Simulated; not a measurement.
Zr$_{2}$Rh: several calculations on one system

**1. Relaxation**

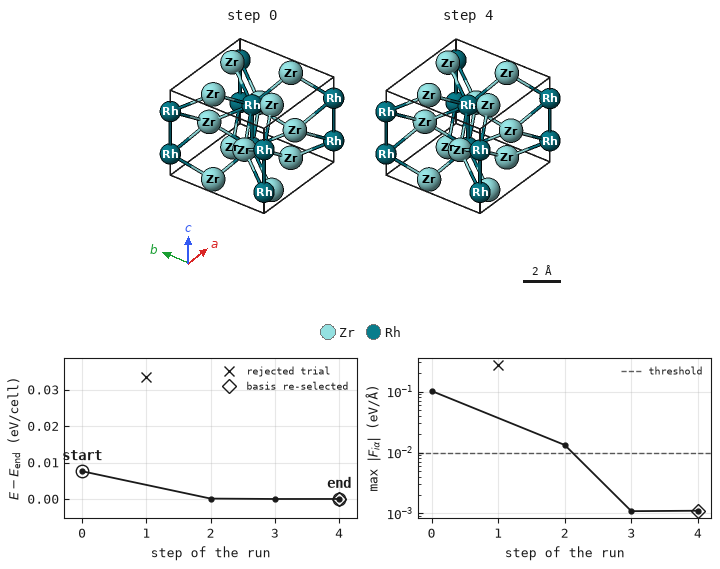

First and last geometry of a relaxation of a crystal of Zr2Rh (set up in I4/mcm), with the history of the run. The picture is a ball-and-stick view of the conventional cell (2 times the calculation's cell), seen from a free direction. Lengths and directions refer to the drawn axes.

Case: volume × 0.97, shape and atoms relaxed.

All numbers below come from DFT r2SCAN, scalar-relativistic, plane waves, PAW.

Input
```yaml
crystal:
  lattice:
    - [-3.213610037, 3.213610037, 2.7969213894]
    - [3.213610037, -3.213610037, 2.7969213894]
    - [3.213610037, 3.213610037, -2.7969213894]
  atoms:
    - { symbol: Zr, position: [0.6667936102, 0.1667936102, 0.8335872203] }
    - { symbol: Zr, position: [0.1667936102, 0.3332063898, 0.5] }
    - { symbol: Zr, position: [0.3332063898, 0.8332063898, 0.1664127797] }
    - { symbol: Zr, position: [0.8332063898, 0.6667936102, 0.5] }
    - { symbol: Rh, position: [0.25, 0.25, 0.0] }
    - { symbol: Rh, position: [0.75, 0.75, 0.0] }
basis:
  ecutwfc: 500
kpoints:
  mp_grid: { grid: [8, 8, 8] }
hamiltonian:
  xc: r2scan
scf:
  occupations: { method: gaussian, width: 0.1 }
output:
  forces: true
  stress: true
  eigenvalues: true
relax:
  adjacent_minimum: "off"
  f_tol: 0.01
  max_steps: 30
  cell: { stress_tol: 0.1, fix: [volume] }
```

Command:
```bash
dft run input.yaml --threads 1 --pin off --max-ram 2560MiB --backend cpu --events-out ev --progress --plain --runs-dir out
```

> Did the run converge, and what did it change?

It converged. The largest moves relative to the cell, 0.024 Å, are those of Zr1, Zr2, Zr3 and Zr4. Zr1 goes along [−1 −1 0]. Rh stays in place. The drawn cell changes at constant volume: a = b 6.427 → 6.446 Å (+0.3 %), c 5.594 → 5.561 Å (−0.6 %). Some distances before and after: Zr1–Zr3 3.032 → 2.992 Å, Zr1–Zr2 3.524 → 3.494 Å, Zr1–Zr2 (another image) 3.387 → 3.408 Å, Rh5–Rh6 2.797 → 2.780 Å. The space group stays I4/mcm (No. 140). Over 2 accepted moves (4 points after the start) the energy falls by 7.6 meV per cell of the calculation. The largest force component goes from 0.1 to 0.0011 eV/Å. The pressure goes from 4.62 to 3.94 GPa. The line search rejected the trial step at point 1 of the run, counted from 0. At 1 point the geometry stayed and the basis and grid were re-selected for the new cell (energy shift of less than 0.05 meV per cell of the calculation at most each time).

**2. Relaxation**

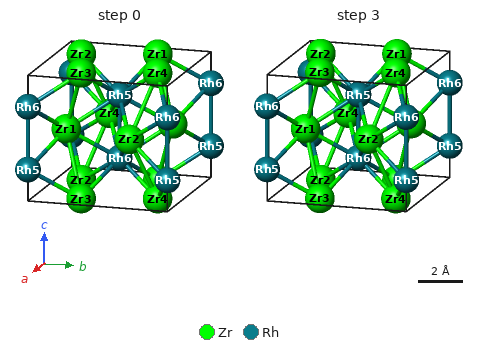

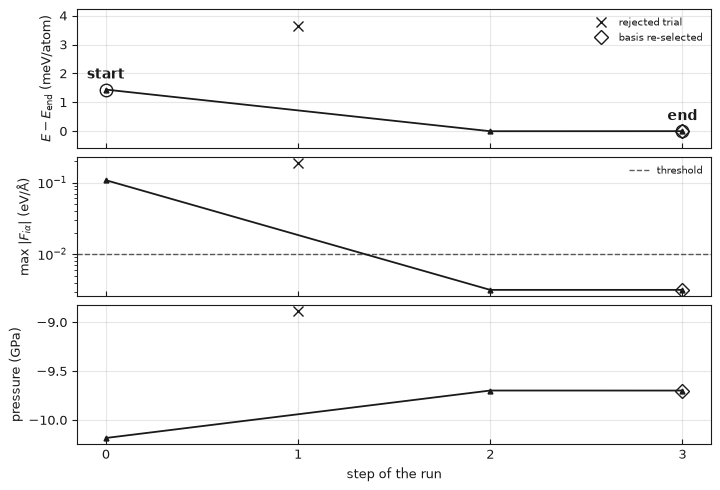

First and last geometry of a relaxation of crystalline Zr2Rh (set up in I4/mcm), with the history of the run. Style: ball-and-stick. Shown: the conventional cell (2 times the calculation's cell), slightly off an axis. Lengths and directions refer to the drawn axes.

Case: volume × 1.10, shape and atoms relaxed.

These are results of DFT r2SCAN, scalar-relativistic, plane waves, PAW, not measurements. Set-up: plane-wave cutoff 500 eV; k-point mesh 8 × 8 × 8; occupations gaussian; smearing width 0.1 eV; no spin polarisation; cell relaxed at fixed volume; force threshold 0.01 eV/Å; at most 30 steps.

> Did the run converge, and what did it change?

It converged. The largest moves relative to the cell, 0.026 Å, are those of Zr1, Zr2, Zr3 and Zr4. Zr4 goes along [1 −1 0]. Rh stays in place. The drawn cell changes at constant volume: a = b 6.660 → 6.648 Å (−0.2 %), c 5.908 → 5.930 Å (+0.4 %). Among the contacts that change: Zr1–Zr3 3.255 → 3.301 Å, Zr1–Zr2 3.485 → 3.468 Å, Zr1–Zr3 (another image) 3.293 → 3.279 Å, Rh5–Rh6 2.954 → 2.965 Å. The space group stays I4/mcm (No. 140). Over 1 accepted move (3 points after the start) the energy falls by 1.4 meV per atom. The largest force component goes from 0.11 to 0.0032 eV/Å. Pressure: −10.18 GPa at the start and −9.70 GPa at the end. The line search rejected the trial step at point 1 of the run, counted from 0. The SCF was repeated once at an unchanged geometry on a basis and grid sized afresh for the cell, which shifted the energy by less than 0.05 meV per atom at most. Cost: 2.7 min on 1 thread of Arm Neoverse V2, on a shared host, peak memory 1 GiB.

**3. A change**

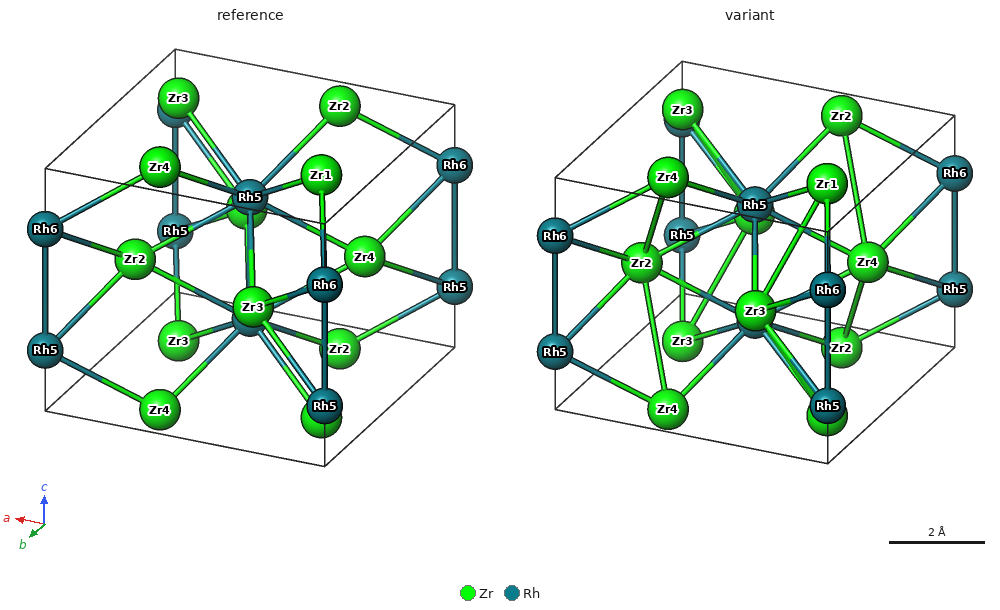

Left: crystalline Zr2Rh (set up in I4/mcm). Right: the same structure after one change, at the same scale. Style: ball-and-stick. Shown: the conventional cell (2 times the calculation's cell), from a free direction. Lengths and directions refer to the drawn axes.

All numbers below come from DFT r2SCAN, scalar-relativistic, plane waves, PAW. (plane-wave cutoff 500 eV; k-point mesh 8 × 8 × 8; occupations gaussian; smearing width 0.1 eV; no spin polarisation)

> Which change leads from the left to the right?

The volume is changed by −9.0 %. The cell's shape and the atoms are relaxed at that volume.

> What does the change do?

It costs 72.5 meV per atom. Pressure: 0.0 GPa before, 14.3 GPa after. The volume changes by −9.0 %, with a = b 6.493 → 6.336 Å (−2.4 %), c 5.651 → 5.400 Å (−4.4 %). The largest moves relative to the cell, 0.058 Å, are those of Zr1, Zr2, Zr3 and Zr4. Zr4 goes along [−1 1 0]. Rh stays in place. Near-neighbour distances before and after: Zr–Zr 3.063 → 2.874 Å, Rh–Rh 2.825 → 2.700 Å, Zr–Zr 3.212 → 3.142 Å, Rh–Zr 2.802 → 2.736 Å. The space group stays I4/mcm (No. 140).
